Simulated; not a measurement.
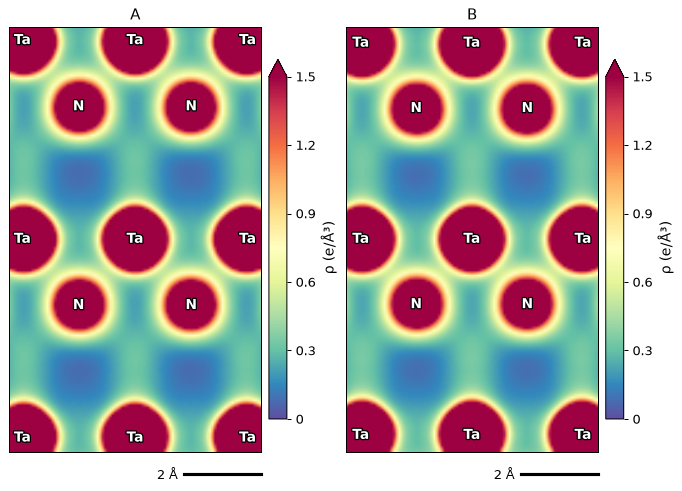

TaN. The valence pseudo-density of two cells that differ in size, on the (110) plane of each (indices in the axes of the calculation cell), at one length scale and on one colour scale: A has 11.0 Å³ an atom and B 10.6.

The calculation used an electronic-structure code, Kohn-Sham DFT of a periodic cell, r2SCAN, built-in PAW.

In a PAW calculation such maps are meaningful between the atoms, not at the nuclei.

### What changes from the larger cell to the smaller?

From the larger cell to the smaller, the shortest Ta–Ta contact goes from 2.90 to 2.86 Å; Ta–N goes from 2.24 to 2.21 Å, and the density at its midpoint from 0.52 to 0.55 e/Å³; the pressure goes from −7 to 7 GPa.

Of two timed runs behind this (r2SCAN single point; inputs of 2 atoms), the shorter took 2.8 s of wall time and the longer 3.3 s, on 2 threads of AMD EPYC 7R13 (Zen 3). The hosts were shared with other jobs. The program was a development build.
